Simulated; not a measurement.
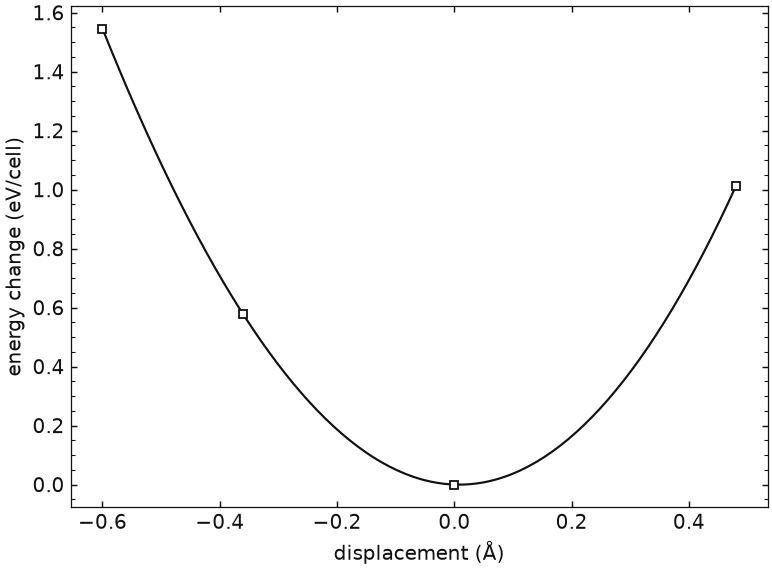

Plotted: energy change against displacement.

Calculation: one atom of a crystal moved along a line, all else fixed, by plane-wave density functional theory with PAW datasets, free energies less that of the undisturbed cell, pressure positive in compression; scalar-relativistic. Level: r2SCAN, no spin polarisation.

> For which of these solids was it computed?
A. ZrO₂, Fm-3m (No. 225), 11.0 Å³/atom, direction [-0.70711, 0.70711, 0.0], moved atom 1
B. Al₂Cu, Fm-3m (No. 225), 15.7 Å³/atom, direction [0.0, 0.0, 1.0], moved atom 9
C. Si, Fd-3m (No. 227), 20.2 Å³/atom, direction [0.57735, 0.57735, 0.57735], moved atom 1
D. SnO₂, I4_1/amd (No. 141), 13.6 Å³/atom, direction [-0.77989, 0.0, 0.62592], moved atom 3

B, Al₂Cu: energy change from 0.00 eV/cell to 1.55 eV/cell. The others give: ZrO₂, energy change from 0.0000 eV/cell to 0.3163 eV/cell; Si, energy change from 0.00 eV/cell to 2.19 eV/cell; SnO₂, energy change from 0.0000 eV/cell to 0.4537 eV/cell.

Time and hardware: 23 of the runs behind this (r2SCAN single point; inputs of 6 to 12 atoms) needed 11 s to 3.1 min of wall time each (median 26 s), on 1 to 2 threads of various Arm Neoverse and Intel Xeon processors. The hosts were shared with other jobs. The program was a development build.
